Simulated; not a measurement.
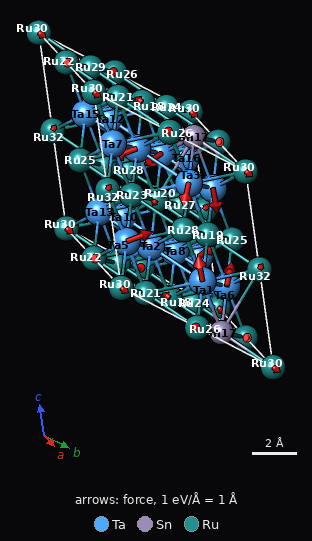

Starting geometry of a defect cell of composition Ta16SnRu15 with the computed forces as red arrows. Style: ball-and-stick. Shown: the cell of the calculation (origin shifted), slightly off an axis.

Case: Sn on a Ru site (a), charge +0, atoms relaxed at the host's cell.

Computed with DFT PBE, scalar-relativistic, plane waves, PAW.

Input
```yaml
crystal:
  lattice:
    - [-6.1126787013, -6.1126787013, 0.0]
    - [6.1126787013, -6.1126787013, 0.0]
    - [0.0, 6.1126787013, 6.845192547]
  atoms:
    - { symbol: Ta, position: [0.625, 0.375, 0.25] }
    - { symbol: Ta, position: [0.375, 0.125, 0.25] }
    - { symbol: Ta, position: [0.625, 0.375, 0.75] }
    - { symbol: Ta, position: [0.375, 0.125, 0.75] }
    - { symbol: Ta, position: [0.625, 0.875, 0.25] }
    - { symbol: Ta, position: [0.375, 0.625, 0.25] }
    - { symbol: Ta, position: [0.625, 0.875, 0.75] }
    - { symbol: Ta, position: [0.125, 0.375, 0.25] }
    - { symbol: Ta, position: [0.375, 0.625, 0.75] }
    - { symbol: Ta, position: [0.875, 0.125, 0.25] }
    - { symbol: Ta, position: [0.125, 0.375, 0.75] }
    - { symbol: Ta, position: [0.875, 0.125, 0.75] }
    - { symbol: Ta, position: [0.125, 0.875, 0.25] }
    - { symbol: Ta, position: [0.875, 0.625, 0.25] }
    - { symbol: Ta, position: [0.125, 0.875, 0.75] }
    - { symbol: Ta, position: [0.875, 0.625, 0.75] }
    - { symbol: Sn, position: [0.5, 0.5, 0.0] }
    - { symbol: Ru, position: [0.25, 0.25, 0.0] }
    - { symbol: Ru, position: [0.5, 0.5, 0.5] }
    - { symbol: Ru, position: [0.25, 0.25, 0.5] }
    - { symbol: Ru, position: [0.5, 0.0, 0.0] }
    - { symbol: Ru, position: [0.25, 0.75, 0.0] }
    - { symbol: Ru, position: [0.5, 0.0, 0.5] }
    - { symbol: Ru, position: [0.0, 0.5, 0.0] }
    - { symbol: Ru, position: [0.25, 0.75, 0.5] }
    - { symbol: Ru, position: [0.75, 0.25, 0.0] }
    - { symbol: Ru, position: [0.0, 0.5, 0.5] }
    - { symbol: Ru, position: [0.75, 0.25, 0.5] }
    - { symbol: Ru, position: [0.0, 0.0, 0.0] }
    - { symbol: Ru, position: [0.75, 0.75, 0.0] }
    - { symbol: Ru, position: [0.0, 0.0, 0.5] }
    - { symbol: Ru, position: [0.75, 0.75, 0.5] }
basis:
  ecutwfc: 420
  xc_grid: 2
kpoints:
  mp_grid: { grid: [4, 4, 4], shift: [0.0, 0.0, 0.0] }
hamiltonian:
  xc: pbe
scf:
  occupations: { method: gaussian, width: 0.1 }
output:
  forces: true
  stress: false
  eigenvalues: true
  write_density: true
  write_potential: true
  elf: true
  volumetric_format: npy
relax:
  adjacent_minimum: "off"
  f_tol: 0.025
  max_steps: 45
```

Command:
```bash
dft run input.yaml --threads 4 --pin off --max-ram 10240MiB --backend cpu --events-out ev --progress --plain --runs-dir out
```

### Is this structure relaxed? If not, where do the atoms go?

It isn't relaxed: the largest force vector, on Ta atoms, is 1.35 eV/Å. The final displacements follow the starting forces only in part (cosine between the two patterns 0.39). The largest moves, 0.29 Å, are those of Ru20 and Ru32. Ru20 goes along [1 1 2]. By element the largest moves are Ru 0.29 Å, Ta 0.13 Å. Sn stays in place. The cell doesn't change. Near-neighbour distances that change, for instance: Sn17–Ru20 3.423 → 3.136 Å, Ta1–Ta14 3.056 → 3.230 Å, Ta10–Ta13 3.056 → 2.914 Å, Ta11–Sn17 2.757 → 2.879 Å. After 6 accepted moves (8 points after the start) the energy has fallen by 0.828 eV per cell of the calculation. The largest force component goes from 1 to 0.016 eV/Å. The line search rejected the trial steps at points 1, 5 of the run, counted from 0.

Cost: the PBE relaxation behind this (32 atoms in its input) took 12 min (wall time) on 4 threads of Arm Neoverse N1, with a peak memory of 3.5 GiB. The machine was shared with other jobs. The program was a development build.
